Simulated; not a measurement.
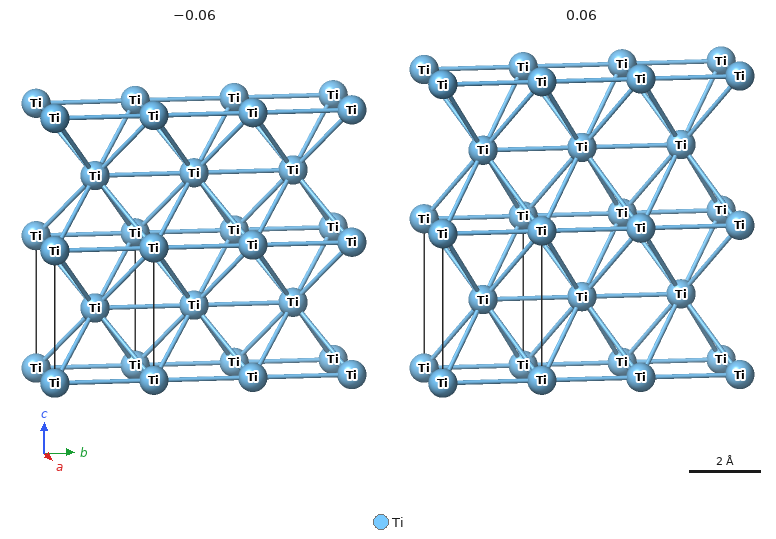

Crystalline Ti (set up in Fm-3m), under strain along c alone (the other axes held, atoms fixed by symmetry), with energies (extrapolated to zero smearing) counted from the relaxed crystal, which is the row at zero; the cubic crystal is set up in a tetragonal cell with a = a(cubic)/√2 and c = a(cubic). The picture shows the first and the last member. The picture is a ball-and-stick view of the cell of the calculation, repeated 1 × 3 × 2 with one cell outlined, seen slightly off an axis.

Computed with an electronic-structure code: DFT PBEsol, scalar-relativistic, plane waves, PAW. Settings: plane-wave cutoff 420 eV; k-point mesh 18 × 18 × 14; occupations gaussian; smearing width 0.1 eV; no spin polarisation.

```json
{"strain": "−0.06", "energy (meV/atom)": "27.83", "a (Å)": "2.868", "c (Å)": "3.812"}
{"strain": "−0.04", "energy (meV/atom)": "12.09", "a (Å)": "2.868", "c (Å)": "3.894"}
{"strain": "−0.02", "energy (meV/atom)": "3.09", "a (Å)": "2.868", "c (Å)": "3.975"}
{"strain": "0.0", "energy (meV/atom)": "0.00", "a (Å)": "2.868", "c (Å)": "4.056"}
{"strain": "0.02", "energy (meV/atom)": "3.06", "a (Å)": "2.868", "c (Å)": "4.137"}
{"strain": "0.04", "energy (meV/atom)": "?", "a (Å)": "?", "c (Å)": "?"}
{"strain": "0.06", "energy (meV/atom)": "24.62", "a (Å)": "2.868", "c (Å)": "4.299"}
```

Question: Estimate the missing row from the others, and compare with the calculation.

Answer: A parabola through three neighbouring rows (0.0, 0.02, 0.06) gives, with Lagrange weights, (−0.3333)(0.00) + (1.0000)(3.06) + (0.3333)(24.62) = 11.27 meV/atom. The calculation gives 11.50 meV/atom (a = 2.868 Å, c = 4.218 Å). The estimate is 0.23 meV/atom too low. From the first member to the last: Ti–Ti 2.783 → 2.955 Å.

The whole series:

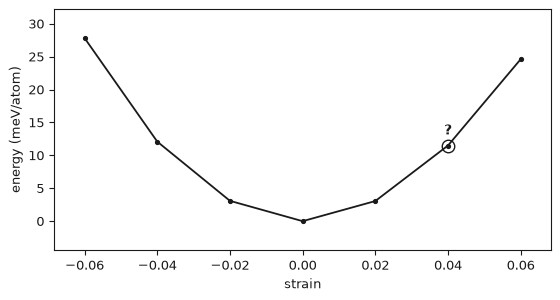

Whether another phase lies lower wasn't checked.

Time and hardware: 7 of the runs behind this (PBEsol single point; inputs of 2 atoms) took 4.1 to 12 s of wall time each (median 9.9 s), on one thread of AMD EPYC 9R45 (Zen 5) or Arm Neoverse V2. Launch command: `dft run input.yaml --threads 1 --pin off --max-ram 2560MiB --backend cpu --events-out ev --progress --plain --runs-dir out`. The hosts were shared, so the times are rough. The program was a development build.
